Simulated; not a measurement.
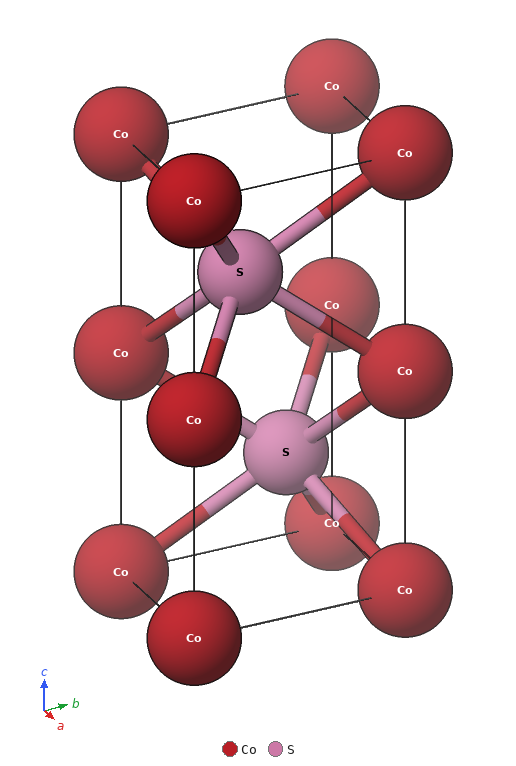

The crystal in a ball-and-stick representation, seen slightly off an axis. The conventional unit cell is outlined; an atom on or near a face, edge or corner is repeated at each equivalent position.

What is the formula unit?

CoS. The cell holds 2 Co, 2 S, counting shared atoms by their share.

Give the crystal system and centring.

Primitive hexagonal.

Give the space group.

P6_3/mmc (No. 194), with Co on 2a and S on 2c.

Which prototype does it follow?

Nickel arsenide (NiAs) type.

What lies around S?

Six Co in a distorted trigonal prismatic arrangement.

What is the topology of the bonding, in broad terms?

The bonds build a three-dimensional framework.

The structure was taken from a structure as deposited in the Crystallography Open Database. Earlier steps of the study may have refined or changed the cell and positions. It was set up as input for a calculation with the program.

Cost: the PBE single point behind this (4 atoms in its input) lasted 0.42 s of wall time on one thread (processor not recorded). Command: `dft run input.yaml --threads 1 --pin off --max-ram 1331MiB --backend cpu --events-out ev --progress --plain --runs-dir out`. The program was a development build.
